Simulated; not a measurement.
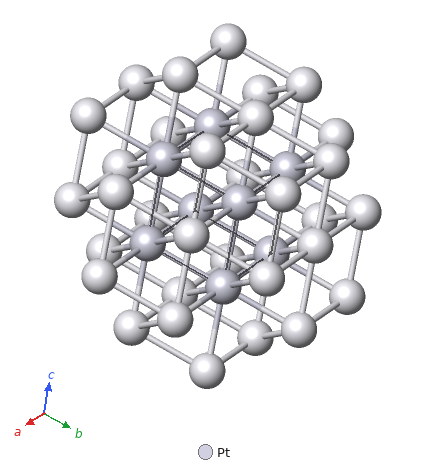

A ball-and-stick rendering, viewed from a general direction. Atoms at the boundary of the simulation cell (the box) are drawn once for each face, edge or corner they touch. Neighbours across the faces are drawn wherever a bond reaches them, in fainter colours.

The program read this input:
```yaml
crystal:
  lattice:
    - [-1.5921411, 1.58422, 1.58422]
    - [1.5921411, -1.58422, 1.58422]
    - [1.5921411, 1.58422, -1.58422]
  atoms:
    - { symbol: Pt, position: [0.0, 0.0, 0.0] }
basis:
  ecutwfc: 500
kpoints:
  mp_grid: { grid: [22, 22, 22] }
hamiltonian:
  xc: r2scan
scf:
  occupations: { method: gaussian, width: 0.15 }
output:
  forces: true
  stress: true
  eigenvalues: true
```

The calculation used an electronic-structure code, DFT r2SCAN, scalar-relativistic, plane waves, PAW, with an energy cutoff of 500 eV, Brillouin-zone sampling on a 22×22×22 mesh, Gaussian smearing of 0.15 eV, no spin polarisation.

### What does the calculation say: metal or gapped?

No gap: in this calculation bands cross the Fermi level.

### State the hydrostatic pressure.

The computed pressure is -7.6 GPa (stretched: it would shrink).

The structure comes from a structure listed in the Materials Project. The cell was then strained or its atoms displaced on purpose. It was the input of a calculation with the program.

At this level of theory the cell isn't at rest (stretched, at -8 GPa), so its distances can differ from those at equilibrium, the more so the softer the solid.

Run time: the r2SCAN single point behind this took 11 s of wall time on one thread (processor not recorded). The program was a development build.
